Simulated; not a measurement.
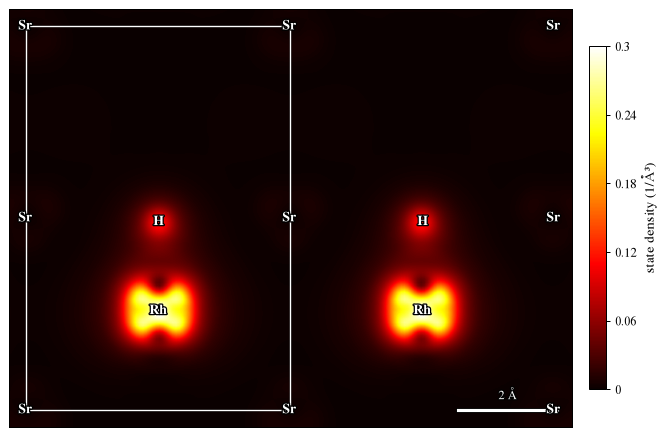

Figure. Sr$_{2}$H$_{5}$Rh. Density of the Kohn–Sham states from −5.0 to −1.9 eV about the valence-band maximum (a separate group of bands), scaled to one electron a cell: a map on the (010) plane of the conventional cell.

Space group I4mm. The cell comes from a database of computed structures, not from a measurement.

Method: DFT PBE, scalar-relativistic, plane waves, PAW.

Core electrons are frozen (PAW), so the fields are smoothed inside the atomic spheres.

```
CELL_PARAMETERS angstrom
5.33673 0.00000 0.00000
0.00000 5.33673 0.00000
0.00000 0.00000 7.75658
ATOMIC_POSITIONS crystal
Sr 0.00000 0.50000 0.24937
Sr 0.50000 0.00000 0.74937
Sr 0.50000 0.00000 0.24937
Sr 0.00000 0.50000 0.74937
H 0.72149 0.27851 0.49427
H 0.22149 0.77851 0.99427
H 0.72149 0.72149 0.49427
H 0.22149 0.22149 0.99427
H 0.27851 0.27851 0.49427
H 0.77851 0.77851 0.99427
H 0.27851 0.72149 0.49427
H 0.77851 0.22149 0.99427
H 0.00000 0.00000 0.23950
H 0.50000 0.50000 0.73950
Rh 0.00000 0.00000 0.00769
Rh 0.50000 0.50000 0.50769
```

What is the character of these states?

Answer. Projected on a minimal set of atomic orbitals (Löwdin), they are Rh 4d (55 %) and H 1s (40 %).
- In space (atomic cells sized by Bader volumes) the density divides as Rh about 50 %, H about 40 % and Sr about 10 %.
- The group holds 12 electrons when full, in the cell of the calculation (8 atoms).

Of two timed runs behind this (inputs of 8 atoms), the shorter took 29 s of wall time and the longer 1.8 min, on 2 threads of Intel Xeon at 2.5 GHz (Skylake/Cascade Lake). Launch command: `dft run input.yaml --threads 2 --pin off --max-ram 4096MiB --backend cpu --events-out ev --progress --plain --runs-dir out`. The hosts were shared, so the times are rough. The program was a development build.
